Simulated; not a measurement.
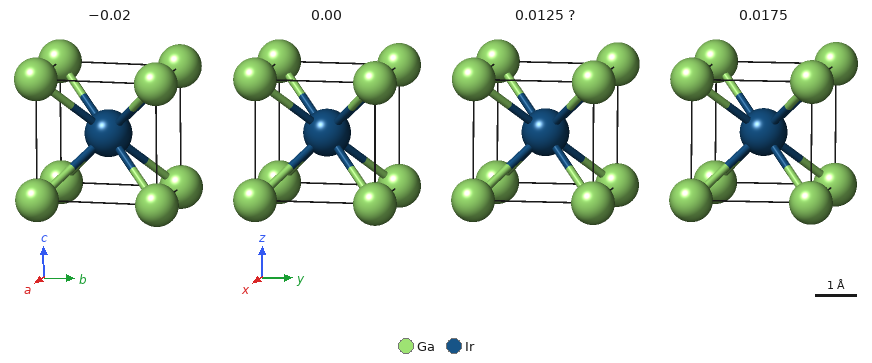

Crystalline GaIr (Pm-3m): the cell is strained in shear in the yz plane, with the atoms kept at their fractional coordinates. x, y and z are the Cartesian axes of the input. Style: ball-and-stick. Shown: the cell of the calculation, slightly off an axis.

Theory: DFT PBEsol, scalar-relativistic, plane waves, PAW. Set-up: plane-wave cutoff 420 eV; k-point mesh 16 × 16 × 16; occupations gaussian; smearing width 0.15 eV; no spin polarisation. Energies (free energies at the smearing named) are counted from the cell as listed in its source, which wasn't relaxed.

```
engineering shear strain  E − E(ref) (meV/atom)
                 −0.0200                   1.36
                 −0.0100                   0.34
                  0.0000                   0.00
                  0.0025                   0.02
                  0.0050                   0.09
                  0.0075                   0.19
                  0.0125                      ?
                  0.0150                   0.76
                  0.0175                   1.04
```

Q: Fill in the missing row.

A: A straight line between the two neighbours gives 0.57 meV/atom. A cubic through the four nearest rows (0.0050, 0.0075, 0.0150, 0.0175) gives, with Lagrange weights, (−0.2000)(0.09) + (0.5000)(0.19) + (1.0000)(0.76) + (−0.3000)(1.04) = 0.52 meV/atom. The calculation gives 0.53 meV/atom, so the cubic is 0.01 meV/atom too low and the straight line 0.04 meV/atom too high, as the curve bends upwards here.

The whole profile:

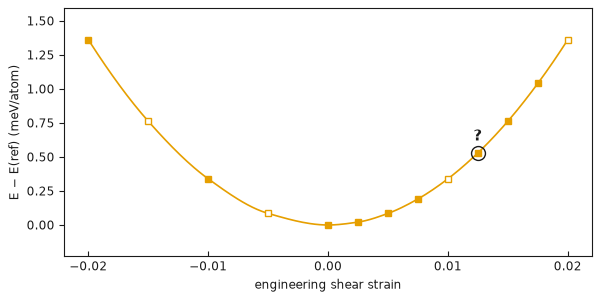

Time and hardware: 8 of the runs behind this (PBEsol single point; inputs of 2 atoms) took 3.8 to 19 s of wall time each (median 14 s), on one thread of Arm Neoverse V2. Launch command: `dft run input.yaml --threads 1 --pin off --max-ram 2560MiB --backend cpu --events-out ev --progress --plain --runs-dir out`. The hosts were shared, so the times are rough. The program was a development build.
